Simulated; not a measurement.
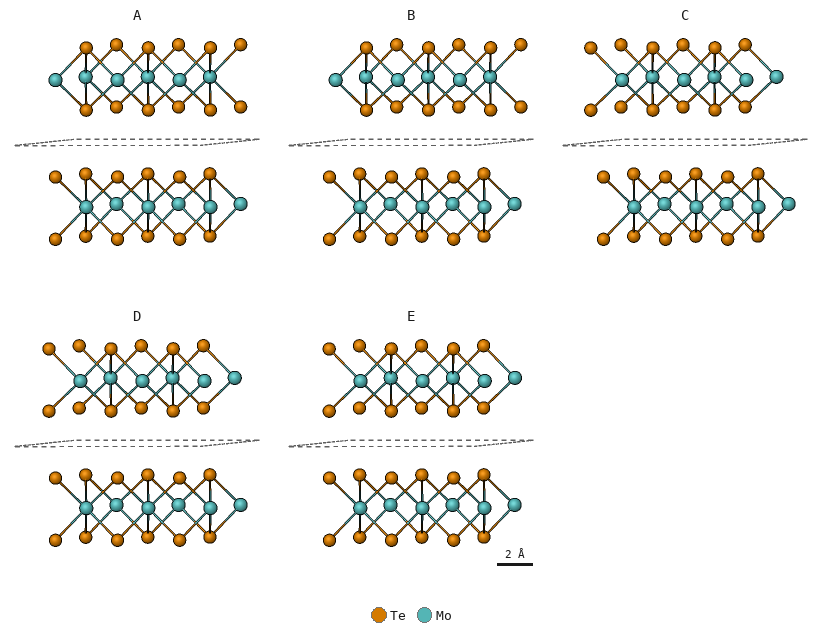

A scan of solid Te2Mo (P6_3/mmc) along one coordinate. A ball-and-stick model of the layers on both sides of the dashed plane, seen from the side, nearly along that plane.

These are results of DFT r2SCAN, scalar-relativistic, plane waves, PAW, not measurements. (plane-wave cutoff 500 eV; k-point mesh 9 × 9 × 2; occupations gaussian; smearing width 0.05 eV; no spin polarisation). Energies (free energies at the smearing named) are counted from the relaxed crystal.

Question: What is being scanned?

Answer: The crystal above a cut along the (0 0 1) plane of the conventional cell (between a plane of Te below and one of Te above, 3.78 Å apart) is slid rigidly by fractions of an in-plane lattice vector 3.56 Å long (a generalised stacking fault). In the frames the slip is 0.00 (A), 0.10 (B), 0.30 (C), 0.40 (D), 0.50 (E). One cut stands in each cell, which starts 14.7 Å high; nothing is relaxed, and the dashed outline marks the cut. Their energies are 0.0 mJ/m², 8.2 mJ/m², 58.1 mJ/m², 81.7 mJ/m², 90.8 mJ/m².

Limits of the set-up: layers or molecules are held without a dispersion correction, so any spacing between them is unreliable.

Cost: 6 of the runs behind this (r2SCAN single point; inputs of 6 atoms) took 31 to 89 s of wall time each (median 68 s), on 2 threads of Intel Xeon at 2.5 GHz (Skylake/Cascade Lake). Launch command: `dft run input.yaml --threads 2 --pin off --max-ram 5120MiB --backend cpu --events-out ev --progress --plain --runs-dir out`. The hosts were shared, and the program was a development build.
